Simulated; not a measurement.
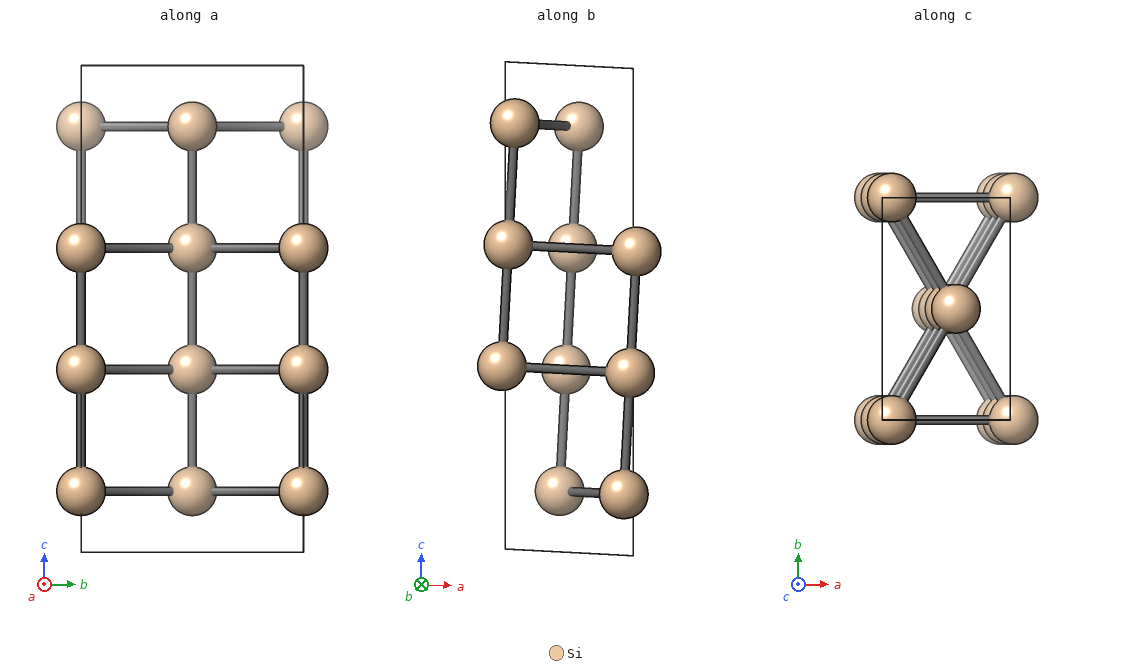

An orthographic ball-and-stick view of the structure, along the a axis, along the b axis and along the c axis. Lines trace the edges of the conventional unit cell.

Size of the cell: a = 2.61 Å, b = 4.52 Å, c = 9.90 Å, α = 90.00°, β = 93.02°, γ = 90.00°.

The composition is Si.

> State the lattice type.

Base-centred monoclinic.

> Which space group does it belong to?

C2/m (No. 12), with Si on 4i and Si on 4i.

The structure was taken from a structure listed in the Materials Project. The cell was then strained or its atoms displaced on purpose. A calculation with the program used it as input.

Cost: the LDA single point behind this (4 atoms in its input) took 28 s of wall time on 2 threads of Intel Xeon Platinum 8259CL (Skylake/Cascade Lake), with a peak memory of 1.2 GiB. The host was shared, and the program was a development build.
